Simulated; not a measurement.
ZnSe (interface cell)

Input file:

```
crystal:
  lattice:
    - [3.9832742801, 0.0, 0.0]
    - [0.0, 5.6332005096, 0.0]
    - [0.0, 0.0, 15.9330971204]
  atoms:
    - { symbol: Zn, position: [0.0, 0.0, 0.0] }
    - { symbol: Se, position: [1.0, 0.75, 0.125] }
    - { symbol: Zn, position: [0.5, 0.5, 0.125] }
    - { symbol: Se, position: [0.5, 0.25, 0.25] }
    - { symbol: Zn, position: [1.0, 0.0, 0.25] }
    - { symbol: Se, position: [1.0, 0.75, 0.375] }
    - { symbol: Zn, position: [0.5, 0.5, 0.375] }
    - { symbol: Zn, position: [0.5, 0.25, 0.5] }
    - { symbol: Se, position: [1.0, 0.0, 0.5] }
    - { symbol: Zn, position: [1.0, 0.75, 0.625] }
    - { symbol: Se, position: [0.5, 0.5, 0.625] }
    - { symbol: Zn, position: [0.5, 0.25, 0.75] }
    - { symbol: Se, position: [0.0, 0.0, 0.75] }
    - { symbol: Zn, position: [1.0, 0.75, 0.875] }
    - { symbol: Se, position: [0.5, 0.5, 0.875] }
    - { symbol: Se, position: [0.5, 0.25, 1.0] }
basis:
  ecutwfc: 420
kpoints:
  mp_grid: { grid: [8, 6, 2] }
hamiltonian:
  xc: pbesol
scf:
  occupations: { method: gaussian, width: 0.05 }
output:
  forces: true
  stress: true
  eigenvalues: true
  populations: true
  write_density: true
  write_potential: true
  elf: true
  volumetric_format: npy
relax:
  adjacent_minimum: "off"
  f_tol: 0.02
  max_steps: 45
  cell: { fix: [a, b, alpha, beta, gamma], stress_tol: 0.1 }
```

Run with:

```sh
dft run input.yaml --threads 2 --pin off --max-ram 5120MiB --backend cpu --events-out ev --progress --plain --runs-dir out
```

The fields are those of the run's last geometry, not of the input's.

Level of theory: DFT PBEsol, scalar-relativistic, plane waves, PAW.

In a PAW calculation such maps are meaningful between the atoms, not at the nuclei.

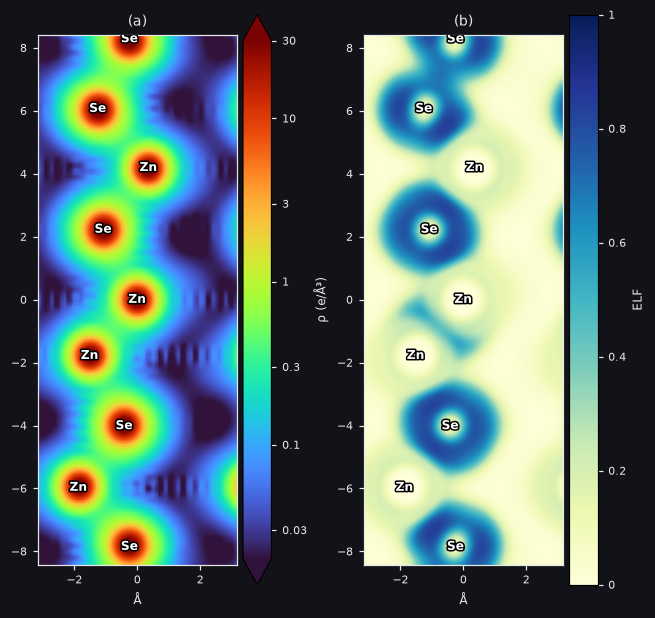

Figure 1. (a) valence pseudo-density; (b) electron localisation function on the (100) plane of the calculation cell.

What does the map show?

- The section cuts through Zn and Se sites.
- Zn–Se (2.44 Å): ρ is about 0.47 e/Å³ halfway; the ELF is about 0.60 at the midpoint.
- Se–Se (2.44 Å): the density is about 0.58 e/Å³ at the midpoint; the ELF peaks at about 0.70 between the atoms.
- Zn–Se (2.48 Å): ρ is about 0.42 e/Å³ halfway; the ELF is about 0.55 at the midpoint.
- The density dies away to nearly zero in the voids.

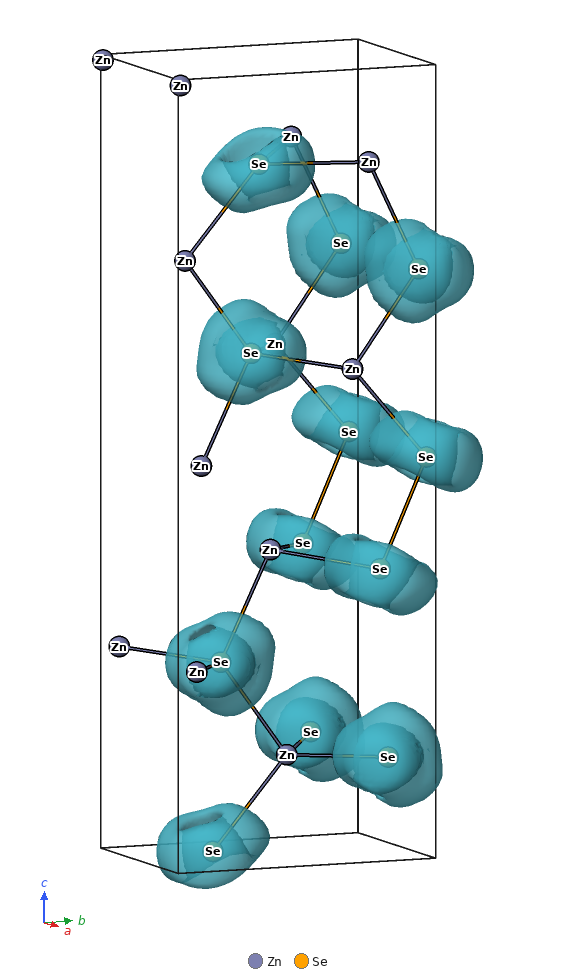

Figure 2. Isosurface of the electron localisation function at 0.75 (cyan), seen slightly off an axis. Core shells and regions of very low density are left out. Sticks mark near contacts.

What do the ELF domains correspond to?

The surface consists of eight regions wrapped around Se (the valence shell of each), counted in one cell of 16 atoms. Regions shared between cells count once. Along the contacts the grid gives the following. Zn–Se (2.42 Å): the ELF is about 0.60 at the midpoint.

Does the calculation give a band gap?

It has no gap at the Fermi level in this calculation.

A run of the PBEsol cell relaxation behind this (16 atoms in its input) took 10 min on 2 threads of Intel Xeon 6975P-C (Granite Rapids), with a peak memory of 1.7 GiB. The host was shared, so the time is rough. The program was a development build.
